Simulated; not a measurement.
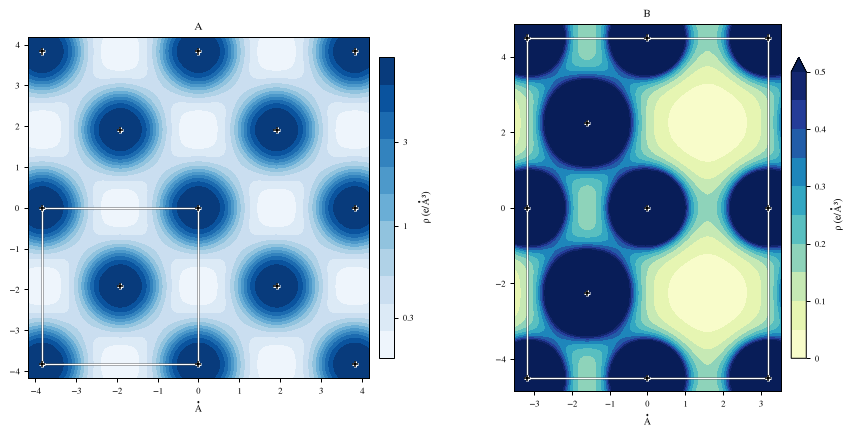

The valence charge density (pseudo) of 2 systems, each on a plane through atoms (crosses mark nuclei in the plane).

The calculation used an electronic-structure code, DFT PBEsol, scalar-relativistic, plane waves, PAW.

System 1: In$_{2}$Pt, the (110) plane of the conventional cell. Space group Fm-3m.

System 2: Ir, the (001) plane of the conventional cell. Space group Fm-3m; computed without spin polarisation.

Question: Match each panel to its system.

Answer: Panel A is system 2, Ir: the plane holds Ir. Ir–Ir (2.71 Å): ρ at the midpoint is about 0.45 e/Å³. Panel B is system 1, In$_{2}$Pt: the plane holds In and Pt. In–Pt (2.76 Å): ρ at the midpoint is about 0.35 e/Å³.

Of two timed runs behind this (PBEsol cell relaxation), the shorter took 4.4 s of wall time and the longer 11 s, on one thread of AMD EPYC 9R45 (Zen 5), where recorded. Some hosts were shared with other jobs. The program was a development build.
